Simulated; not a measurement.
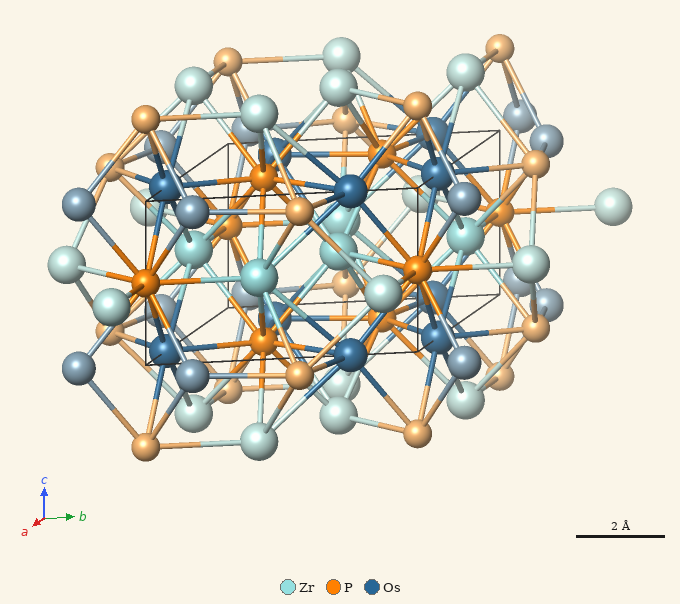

*The input geometry (ball-and-stick view of the cell of the calculation, seen slightly off an axis; neighbours outside the cell are drawn fainter). An atom can appear more than once, as a periodic image.*

Geometry relaxation, with input and output: ZrOsP (part 1 of 2)

- system: ZrOsP (9 atoms in the cell)
- method: DFT PBEsol, scalar-relativistic, plane waves, PAW, no spin polarisation

The structure derives from a Materials Project entry. It belongs to a series of runs on one base structure; here: structure listed in a database for this formula (P-62m, No. 189).

**The input**
```yaml
crystal:
  lattice:
    - [6.3958429657, 0.0, 0.0]
    - [-3.1979214828, 5.5389624869, 0.0]
    - [0.0, 0.0, 3.85040674]
  atoms:
    - { symbol: Zr, position: [0.0, 0.4167516, 0.5] }
    - { symbol: Zr, position: [0.5832484, 0.5832484, 0.5] }
    - { symbol: Zr, position: [0.4167516, 0.0, 0.5] }
    - { symbol: P, position: [0.33333333, 0.66666667, 0.0] }
    - { symbol: P, position: [0.66666667, 0.33333333, 0.0] }
    - { symbol: P, position: [0.0, 0.0, 0.5] }
    - { symbol: Os, position: [0.0, 0.75354221, 0.0] }
    - { symbol: Os, position: [0.24645779, 0.24645779, 0.0] }
    - { symbol: Os, position: [0.75354221, 0.0, 0.0] }
basis:
  ecutwfc: 420
kpoints:
  mp_grid: { grid: [6, 6, 10] }
hamiltonian:
  xc: pbesol
scf:
  occupations: { method: gaussian, width: 0.1 }
output:
  forces: true
  stress: true
  eigenvalues: true
  write_density: true
  write_potential: true
  elf: true
  volumetric_format: npy
relax:
  adjacent_minimum: "off"
  f_tol: 0.01
  max_steps: 80
  cell: { stress_tol: 0.05 }
```

Hardware: 1 thread of Arm Neoverse V1, 24 GiB of memory available, shared host.

Launch command:
```bash
dft run input.yaml --threads 1 --pin off --max-ram 2560MiB --backend cpu --events-out ev --progress --plain --runs-dir out
```

**Output**
```
Engine: dft, aarch64-unknown-linux-gnu
Pseudopotentials: kind: paw
Pseudopotential: Zr, paw, valence charge 12, recommended cutoff 420 eV (normal), Zr.paw
Pseudopotential: P, paw, valence charge 5, recommended cutoff 420 eV (normal), P.paw
Pseudopotential: Os, paw, valence charge 16, recommended cutoff 420 eV (normal), Os.paw
Functional definition: PBEsol
  exchange = pbesol_x
  correlation = pbesol_c
Crystal: 9 atoms, lattice volume = 136.406 Å³
Basis set: ecut = 420 eV, 2701 PW (Γ), exchange–correlation on 90×90×54 points (8 copies of the dense FFT grid, shifted against one another)
Bands: 60, of which v1, the nominal top of the filled ones, is band 50 counted from 1 (49 counted from 0)
Symmetry: 12 space group operations
Space group: P-62m (ITA 189), of the structure as read, at distance tolerance 5.1e-5 Å
k-points: 42 of 360 (time reversal used)
Non-local potential: Zr, projectors of the file, l = 0: 3, l = 1: 2, l = 2: 2, l = 3: 2
Non-local potential: P, projectors of the file, l = 0: 2, l = 1: 2, l = 2: 2
Non-local potential: Os, projectors of the file, l = 0: 3, l = 1: 2, l = 2: 2, l = 3: 1
PAW form: soft (Blöchl's): semilocal exchange-correlation on the pseudo side does not see the compensation charge
PAW frozen core: Zr, regenerated for the run's functional, and the local potential with it (the file was generated under x = pbe(κ = 0.804, μ = 0.2195149727645171), c = pbe(β = 0.06672455060314922))
PAW frozen core: P, regenerated for the run's functional, and the local potential with it (the file was generated under x = pbe(κ = 0.804, μ = 0.2195149727645171), c = pbe(β = 0.06672455060314922))
PAW frozen core: Os, regenerated for the run's functional, and the local potential with it (the file was generated under x = pbe(κ = 0.804, μ = 0.2195149727645171), c = pbe(β = 0.06672455060314922))
PAW one-centre angular grid: Zr, 590 points (default); XC on 64 Gauss nodes
PAW one-centre angular grid: P, 110 points (default); XC on 64 Gauss nodes
PAW one-centre angular grid: Os, 590 points (default); XC on 64 Gauss nodes
Initial density: superposition of atomic densities (neutral atoms: chi_scale 0, normalization atom), corrected by the library's trained network
Initial wavefunctions: pseudopotential atomic-orbital guess
Functional: x = pbesol(κ = 0.804, μ = 0.12345679012345678), c = pbesol(β = 0.046)
SCF iter   1: F=—  HF=-48368.322133 eV  |F-HF|=—  |Δ(HF+E_count)|=         —  Δρ=5.92e-3  dr2=4.33e-2  ethr=1.77e-3  ⟨swp⟩=5.9  Hψ=9132  notcnv=0
preconditioner: auto → Kerker (q_TF=auto, 2.586 Å⁻¹)  [metal: Δε(μ)=0.006 eV  Ē_g=6.596 eV  σ=0.100 eV  W_gap=0.04  n_scr=44 (ndim 8)  ℏωp=22.7 eV  f_vac=0.000  D(μ)=7.00/eV (n_scr^D=68)]
SCF iter   2: F=—  HF=-48368.317710 eV  |F-HF|=—  |Δ(HF+E_count)|=   4.42e-3  Δρ=3.14e-3  dr2=9.51e-3  ethr=4.38e-5  ⟨swp⟩=1.4  Hψ=2957  notcnv=0
SCF iter   3: F=—  HF=-48368.316460 eV  |F-HF|=—  |Δ(HF+E_count)|=   1.25e-3  Δρ=5.13e-4  dr2=4.27e-4  ethr=9.60e-6  ⟨swp⟩=2.2  Hψ=3150  notcnv=0
SCF iter   4: F=—  HF=-48368.316383 eV  |F-HF|=—  |Δ(HF+E_count)|=   7.69e-5  Δρ=1.01e-4  dr2=2.07e-5  ethr=4.32e-7  ⟨swp⟩=2.0  Hψ=3226  notcnv=0
SCF iter   5: F=—  HF=-48368.316356 eV  |F-HF|=—  |Δ(HF+E_count)|=   2.66e-5  Δρ=2.29e-5  dr2=1.09e-6  ethr=2.09e-8  ⟨swp⟩=2.0  Hψ=3252  notcnv=0
SCF iter   6: F=-48368.316356 eV  HF=-48368.316356 eV  |F-HF|=6.26e-9  |Δ(HF+E_count)|=   2.89e-7  Δρ=3.84e-6  dr2=1.82e-8  ethr=1.01e-10  ⟨swp⟩=12.6  Hψ=17728  notcnv=0
SCF 1 converged in 6 iterations: F = -48368.316356 eV  dr2 = 1.82e-8
  greatest PAW one-centre occupation: 1.000 electrons in one spin orbital (limit 2), on the Os atom at site 8 (counted from 0), in its partial waves of l = 0
relax step   1: F+E_penalty+E_count = -48368.31635586 eV  Δ(F+E_penalty+E_count) = +0.000e0 eV  max|allowed force component| = 9.254e-2 eV/Å  Δτ_max = 0.0000 Å  P = -1.349 GPa  Ω = 136.406 Å³  (6 SCF iters, dr2 threshold 1.00e-7 eV, accepted)
Crystal: 9 atoms, lattice volume = 134.832 Å³
Basis set: ecut = 420 eV, 2653 PW (Γ), exchange–correlation on 90×90×54 points (8 copies of the dense FFT grid, shifted against one another)
Initial density: handed on by an earlier stage of this run
Initial wavefunctions: those handed on with the density
iter 1 solved again at ethr=9.97e-6 eV; its pass at ethr=3.10e-3 eV (dr2=9.87e-3 eV) is discarded
SCF iter   1: F=—  HF=-48368.319472 eV  |F-HF|=—  |Δ(HF+E_count)|=         —  Δρ=1.65e-3  dr2=9.43e-3  ethr=9.97e-6  ⟨swp⟩=1.0  Hψ=11104  notcnv=0
preconditioner: auto → Kerker (q_TF=auto, 2.591 Å⁻¹)  [metal: Δε(μ)=0.010 eV  Ē_g=6.660 eV  σ=0.100 eV  W_gap=0.05  n_scr=44 (ndim 8)  ℏωp=22.8 eV  f_vac=0.000  D(μ)=6.68/eV (n_scr^D=56)]
SCF iter   2: F=—  HF=-48368.318486 eV  |F-HF|=—  |Δ(HF+E_count)|=   9.87e-4  Δρ=8.19e-4  dr2=2.44e-3  ethr=9.53e-6  ⟨swp⟩=1.0  Hψ=2520  notcnv=0
SCF iter   3: F=—  HF=-48368.318137 eV  |F-HF|=—  |Δ(HF+E_count)|=   3.48e-4  Δρ=1.17e-4  dr2=3.63e-5  ethr=2.46e-6  ⟨swp⟩=2.0  Hψ=3015  notcnv=0
SCF iter   4: F=—  HF=-48368.318141 eV  |F-HF|=—  |Δ(HF+E_count)|=   4.00e-6  Δρ=1.76e-5  dr2=6.30e-7  ethr=3.66e-8  ⟨swp⟩=2.0  Hψ=3458  notcnv=0
iter 5 did not close the SCF: its close was put off for the readings that it lacked (scf_convergence_deferred on its scf_iter line)
SCF iter   5: F=-48368.318141 eV  HF=-48368.318141 eV  |F-HF|=1.67e-8  |Δ(HF+E_count)|=   9.31e-8  Δρ=3.48e-6  dr2=2.64e-8  ethr=6.36e-10  ⟨swp⟩=2.0  Hψ=3387  notcnv=0
SCF iter   6: F=-48368.318141 eV  HF=-48368.318141 eV  |F-HF|=4.73e-10  |Δ(HF+E_count)|=   6.09e-9  Δρ=6.93e-7  dr2=8.62e-10  ethr=2.67e-11  ⟨swp⟩=6.0  Hψ=14820  notcnv=0
the search or the solves at the SCF's close seem to have found levels that the self-consistency loop had missed (the run counts 1). By its estimate they hold under 1e-12 electrons; where the run keeps them, the occupations were computed again with them
SCF 2 converged in 6 iterations: F = -48368.318141 eV  dr2 = 8.62e-10
relax step   2: F+E_penalty+E_count = -48368.31814119 eV  Δ(F+E_penalty+E_count) = -1.785e-3 eV  max|allowed force component| = 6.151e-2 eV/Å  Δτ_max = 0.0024 Å  P = +1.496 GPa  Ω = 134.832 Å³  energy of the carried Pulay correction = +5.115e-4 eV  (6 SCF iters, dr2 threshold 9.00e-7 eV, accepted)
Crystal: 9 atoms, lattice volume = 135.595 Å³
Basis set: ecut = 420 eV, 2677 PW (Γ), exchange–correlation on 90×90×54 points (8 copies of the dense FFT grid, shifted against one another)
iter 1 solved again at ethr=2.33e-6 eV; its pass at ethr=3.10e-3 eV (dr2=2.31e-3 eV) is discarded
SCF iter   1: F=—  HF=-48368.322005 eV  |F-HF|=—  |Δ(HF+E_count)|=         —  Δρ=8.03e-4  dr2=2.50e-3  ethr=2.33e-6  ⟨swp⟩=2.0  Hψ=10401  notcnv=0
preconditioner: auto → Kerker (q_TF=auto, 2.589 Å⁻¹)  [metal: Δε(μ)=0.004 eV  Ē_g=6.635 eV  σ=0.100 eV  W_gap=0.03  n_scr=44 (ndim 8)  ℏωp=22.8 eV  f_vac=0.000  D(μ)=6.74/eV (n_scr^D=56)]
SCF iter   2: F=—  HF=-48368.321760 eV  |F-HF|=—  |Δ(HF+E_count)|=   2.45e-4  Δρ=3.90e-4  dr2=6.55e-4  ethr=2.33e-6  ⟨swp⟩=1.0  Hψ=2520  notcnv=0
SCF iter   3: F=—  HF=-48368.321684 eV  |F-HF|=—  |Δ(HF+E_count)|=   7.64e-5  Δρ=6.04e-5  dr2=1.55e-5  ethr=6.62e-7  ⟨swp⟩=2.0  Hψ=2882  notcnv=0
iter 4 did not close the SCF: its close was put off for the readings that it lacked (scf_convergence_deferred on its scf_iter line)
SCF iter   4: F=-48368.321680 eV  HF=-48368.321680 eV  |F-HF|=1.58e-7  |Δ(HF+E_count)|=   3.29e-6  Δρ=1.13e-5  dr2=2.36e-7  ethr=1.56e-8  ⟨swp⟩=2.0  Hψ=3371  notcnv=0
iter 5 did not close the SCF: its close was put off for the readings that it lacked (scf_convergence_deferred on its scf_iter line)
SCF iter   5: F=-48368.321680 eV  HF=-48368.321680 eV  |F-HF|=4.16e-9  |Δ(HF+E_count)|=   5.72e-8  Δρ=1.94e-6  dr2=7.08e-9  ethr=2.39e-10  ⟨swp⟩=2.0  Hψ=3469  notcnv=0
SCF iter   6: F=-48368.321680 eV  HF=-48368.321680 eV  |F-HF|=1.53e-10  |Δ(HF+E_count)|=   1.97e-9  Δρ=3.87e-7  dr2=2.62e-10  ethr=7.15e-12  ⟨swp⟩=4.9  Hψ=13850  notcnv=0
the search or the solves at the SCF's close seem to have found levels that the self-consistency loop had missed (the run counts 1). By its estimate they hold under 1e-12 electrons; where the run keeps them, the occupations were computed again with them
SCF 3 converged in 6 iterations: F = -48368.321680 eV  dr2 = 2.62e-10
  greatest PAW one-centre occupation: 1.000 electrons in one spin orbital (limit 2), on the Os atom at site 7 (counted from 0), in its partial waves of l = 0
relax step   3: F+E_penalty+E_count = -48368.32168020 eV  Δ(F+E_penalty+E_count) = -3.539e-3 eV  max|allowed force component| = 2.639e-2 eV/Å  Δτ_max = 0.0013 Å  P = +0.101 GPa  Ω = 135.595 Å³  energy of the carried Pulay correction = +2.629e-4 eV  (6 SCF iters, dr2 threshold 9.00e-7 eV, accepted)
Crystal: 9 atoms, lattice volume = 135.653 Å³
iter 1 solved again at ethr=4.20e-8 eV; its pass at ethr=3.10e-3 eV (dr2=4.16e-5 eV) is discarded
SCF iter   1: F=—  HF=-48368.321836 eV  |F-HF|=—  |Δ(HF+E_count)|=         —  Δρ=1.57e-4  dr2=4.79e-5  ethr=4.20e-8  ⟨swp⟩=3.0  Hψ=11420  notcnv=0
preconditioner: auto → Kerker (q_TF=auto, 2.589 Å⁻¹)  [metal: Δε(μ)=0.011 eV  Ē_g=6.630 eV  σ=0.100 eV  W_gap=0.06  n_scr=44 (ndim 8)  ℏωp=22.8 eV  f_vac=0.000  D(μ)=6.70/eV (n_scr^D=56)]
SCF iter   2: F=—  HF=-48368.321828 eV  |F-HF|=—  |Δ(HF+E_count)|=   7.93e-6  Δρ=9.04e-5  dr2=1.78e-5  ethr=4.20e-8  ⟨swp⟩=1.0  Hψ=2520  notcnv=0
SCF iter   3: F=—  HF=-48368.321824 eV  |F-HF|=—  |Δ(HF+E_count)|=   4.23e-6  Δρ=1.20e-5  dr2=3.20e-7  ethr=1.79e-8  ⟨swp⟩=2.0  Hψ=3365  notcnv=0
iter 4 did not close the SCF: its close was put off for the readings that it lacked (scf_convergence_deferred on its scf_iter line)
SCF iter   4: F=-48368.321824 eV  HF=-48368.321824 eV  |F-HF|=4.34e-9  |Δ(HF+E_count)|=   1.09e-7  Δρ=2.61e-6  dr2=9.35e-9  ethr=3.23e-10  ⟨swp⟩=2.0  Hψ=3486  notcnv=0
iter 5 did not close the SCF: its close was put off for the readings that it lacked (scf_convergence_deferred on its scf_iter line)
SCF iter   5: F=-48368.321824 eV  HF=-48368.321824 eV  |F-HF|=1.75e-10  |Δ(HF+E_count)|=   2.82e-9  Δρ=4.72e-7  dr2=3.18e-10  ethr=9.44e-12  ⟨swp⟩=2.0  Hψ=3860  notcnv=0
SCF iter   6: F=-48368.321824 eV  HF=-48368.321824 eV  |F-HF|=0.00e0  |Δ(HF+E_count)|=  6.55e-11  Δρ=8.07e-8  dr2=1.07e-11  ethr=1.00e-12  ⟨swp⟩=5.0  Hψ=11953  notcnv=0
SCF 4 converged in 6 iterations: F = -48368.321824 eV  dr2 = 1.07e-11
relax step   4: F+E_penalty+E_count = -48368.32182395 eV  Δ(F+E_penalty+E_count) = -1.437e-4 eV  max|allowed force component| = 3.764e-2 eV/Å  Δτ_max = 0.0007 Å  P = -0.022 GPa  Ω = 135.653 Å³  energy of the carried Pulay correction = +2.441e-4 eV  (6 SCF iters, dr2 threshold 1.09e-7 eV, accepted)
Crystal: 9 atoms, lattice volume = 135.654 Å³
iter 1 solved again at ethr=1.60e-8 eV; its pass at ethr=3.10e-3 eV (dr2=1.59e-5 eV) is discarded
SCF iter   1: F=—  HF=-48368.321926 eV  |F-HF|=—  |Δ(HF+E_count)|=         —  Δρ=1.31e-4  dr2=1.52e-5  ethr=1.60e-8  ⟨swp⟩=2.5  Hψ=10579  notcnv=0
preconditioner: auto → Kerker (q_TF=auto, 2.589 Å⁻¹)  [metal: Δε(μ)=0.015 eV  Ē_g=6.630 eV  σ=0.100 eV  W_gap=0.08  n_scr=44 (ndim 8)  ℏωp=22.8 eV  f_vac=0.000  D(μ)=6.64/eV (n_scr^D=56)]
SCF iter   2: F=—  HF=-48368.321922 eV  |F-HF|=—  |Δ(HF+E_count)|=   4.14e-6  Δρ=7.43e-5  dr2=5.41e-6  ethr=1.53e-8  ⟨swp⟩=1.0  Hψ=2520  notcnv=0
iter 3 did not close the SCF: its close was put off for the readings that it lacked (scf_convergence_deferred on its scf_iter line)
SCF iter   3: F=-48368.321921 eV  HF=-48368.321921 eV  |F-HF|=3.46e-8  |Δ(HF+E_count)|=   1.73e-6  Δρ=7.06e-6  dr2=6.63e-8  ethr=5.47e-9  ⟨swp⟩=2.0  Hψ=3519  notcnv=0
iter 4 did not close the SCF: its close was put off for the readings that it lacked (scf_convergence_deferred on its scf_iter line)
SCF iter   4: F=-48368.321921 eV  HF=-48368.321921 eV  |F-HF|=1.43e-9  |Δ(HF+E_count)|=   2.04e-8  Δρ=1.64e-6  dr2=3.11e-9  ethr=6.69e-11  ⟨swp⟩=2.0  Hψ=3604  notcnv=0
iter 5 did not close the SCF: its close was put off for the readings that it lacked (scf_convergence_deferred on its scf_iter line)
SCF iter   5: F=-48368.321921 eV  HF=-48368.321921 eV  |F-HF|=1.09e-10  |Δ(HF+E_count)|=  5.97e-10  Δρ=3.30e-7  dr2=2.05e-10  ethr=3.14e-12  ⟨swp⟩=2.6  Hψ=3756  notcnv=0
SCF iter   6: F=-48368.321921 eV  HF=-48368.321921 eV  |F-HF|=7.28e-12  |Δ(HF+E_count)|=  7.28e-11  Δρ=6.89e-8  dr2=1.08e-11  ethr=1.00e-12  ⟨swp⟩=4.5  Hψ=11258  notcnv=0
SCF 5 converged in 6 iterations: F = -48368.321921 eV  dr2 = 1.08e-11
relax step   5: F+E_penalty+E_count = -48368.32192051 eV  Δ(F+E_penalty+E_count) = -9.656e-5 eV  max|allowed force component| = 8.071e-3 eV/Å  Δτ_max = 0.0012 Å  P = -0.019 GPa  Ω = 135.654 Å³  energy of the carried Pulay correction = +2.437e-4 eV  (6 SCF iters, accepted)
Initial wavefunctions: pseudopotential atomic-orbital guess (no wavefunctions were taken with the density)
iter 1 solved again at ethr=3.40e-7 eV; its pass at ethr=3.10e-3 eV (dr2=3.37e-4 eV) is discarded
SCF iter   1: F=—  HF=-48368.321700 eV  |F-HF|=—  |Δ(HF+E_count)|=         —  Δρ=1.17e-5  dr2=2.47e-8  ethr=3.40e-7  ⟨swp⟩=3.0  Hψ=14940  notcnv=0
eigensolver tolerance schedule: the retry pair's looser diagonalisation over-reported the residual by 13622.07 of it (diagonalisation noise at an unbounded share of the residual, at the tolerance the schedule requests for it); recorded, not acted on — ethr = c·dr2/N_el stays at c = 1.0e-1
preconditioner: auto → Kerker (q_TF=auto, 2.589 Å⁻¹)  [metal: Δε(μ)=0.015 eV  Ē_g=6.630 eV  σ=0.100 eV  W_gap=0.08  n_scr=44 (ndim 8)  ℏωp=22.8 eV  f_vac=0.000  D(μ)=6.65/eV (n_scr^D=56)]
SCF iter   2: F=—  HF=-48368.321700 eV  |F-HF|=—  |Δ(HF+E_count)|=   1.36e-7  Δρ=6.10e-6  dr2=6.35e-9  ethr=2.50e-11  ⟨swp⟩=3.1  Hψ=6140  notcnv=0
iter 3 did not close the SCF: its close was put off for the readings that it lacked (scf_convergence_deferred on its scf_iter line)
SCF iter   3: F=-48368.321700 eV  HF=-48368.321700 eV  |F-HF|=2.18e-11  |Δ(HF+E_count)|=   4.67e-9  Δρ=3.73e-7  dr2=3.45e-11  ethr=6.41e-12  ⟨swp⟩=3.0  Hψ=4573  notcnv=0
iter 4 did not close the SCF: its close was put off for the readings that it lacked (scf_convergence_deferred on its scf_iter line)
SCF iter   4: F=-48368.321700 eV  HF=-48368.321700 eV  |F-HF|=0.00e0  |Δ(HF+E_count)|=  2.91e-11  Δρ=8.71e-8  dr2=4.35e-12  ethr=1.00e-12  ⟨swp⟩=1.0  Hψ=2520  notcnv=0
iter 5 did not close the SCF: its close was put off for the readings that it lacked (scf_convergence_deferred on its scf_iter line)
SCF iter   5: F=-48368.321700 eV  HF=-48368.321700 eV  |F-HF|=1.46e-11  |Δ(HF+E_count)|=    0.00e0  Δρ=1.10e-8  dr2=1.48e-13  ethr=1.00e-12  ⟨swp⟩=1.0  Hψ=2520  notcnv=0
iter 6 did not close the SCF: its close was put off for the readings that it lacked (scf_convergence_deferred on its scf_iter line)
SCF iter   6: F=-48368.321700 eV  HF=-48368.321700 eV  |F-HF|=1.46e-11  |Δ(HF+E_count)|=  2.91e-11  Δρ=2.33e-9  dr2=8.80e-15  ethr=1.00e-12  ⟨swp⟩=1.0  Hψ=2520  notcnv=0
SCF iter   7: F=-48368.321700 eV  HF=-48368.321700 eV  |F-HF|=7.28e-12  |Δ(HF+E_count)|=  7.28e-12  Δρ=5.59e-10  dr2=5.33e-16  ethr=1.00e-12  ⟨swp⟩=2.0  Hψ=7183  notcnv=0
SCF 6 converged in 7 iterations: F = -48368.321700 eV  dr2 = 5.33e-16
relax step   6: F+E_penalty+E_count = -48368.32170006 eV  Δ(F+E_penalty+E_count) = +2.205e-4 eV  max|allowed force component| = 8.060e-3 eV/Å  Δτ_max = 0.0000 Å  P = -0.019 GPa  Ω = 135.654 Å³  stress off target by 2.90e-2 GPa  SCF on the basis re-selected at this cell (its energy is not comparable with the rows above)  (7 SCF iters)
```

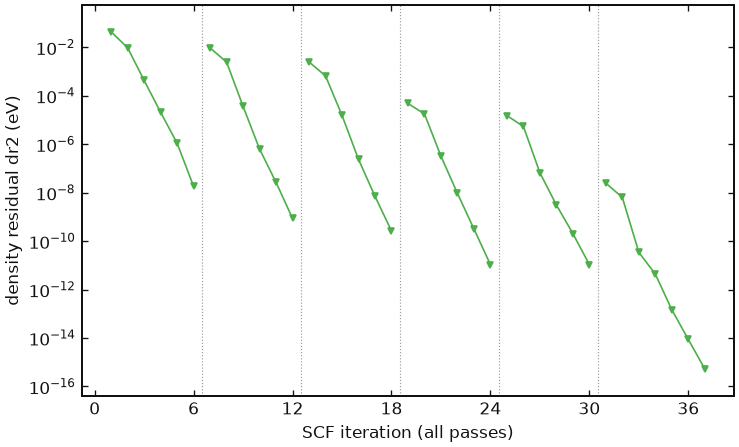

*Convergence of the self-consistent field: density residual dr2 against the SCF iteration. The dotted lines part the SCF passes of the relaxation: geometry steps, rejected trials and re-solves on a re-selected basis.*

The 6 passes take 6 to 7 iterations each, 37 in all.

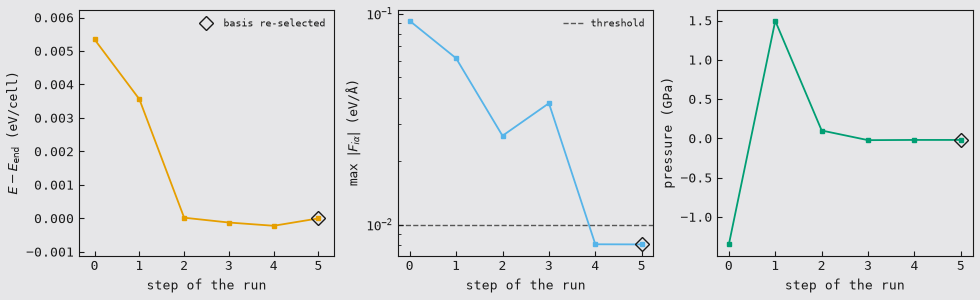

*Progress of the relaxation, step by step (the first geometry is step 0 here and step 1 in the log).*

Cost: the PBEsol cell relaxation behind this (9 atoms in its input) took 4 min of wall time on one thread of Arm Neoverse V1. The machine was shared with other jobs. The program was a development build.
